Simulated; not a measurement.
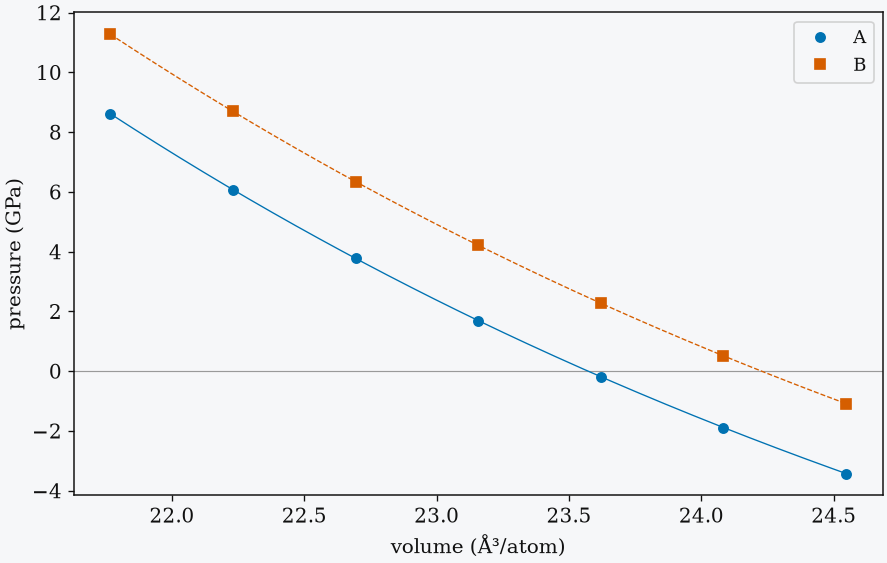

The picture above shows the pressure against volume, with one curve for each functional, for HfS₂ (space group P-3m1). The labels are replaced by letters. In alphabetical order the cases are: BLYP + D4; RPBE.

Computed with an electronic-structure code: plane-wave DFT, no spin polarisation; energies at scaled volumes of the given cell, shape and fractions fixed, counted from the fit's minimum, third-order Birch-Murnaghan fit. All runs: no spin polarisation.

| setting | value |
| --- | --- |
| k mesh | 8×8×5 |
| occupations | Fermi–Dirac |
| smearing width | 0.05 eV |
| potentials | built-in PAW |
| wave cutoff | 420 eV |
| density cutoff | 1680 eV |

Which letter stands for which functional?

Answer. A: BLYP + D4; B: RPBE.

Note: the functional was run on potentials made for another functional; shape and atomic fractions are frozen while scaling, which makes layered, chain and framework solids too stiff.

Time and hardware: 16 timed runs behind this (inputs of 3 atoms) needed 1.6 to 14 s of wall time each (median 1.9 s), on 2 threads of Arm Neoverse V2. The hosts were shared with other jobs. The program was a development build.
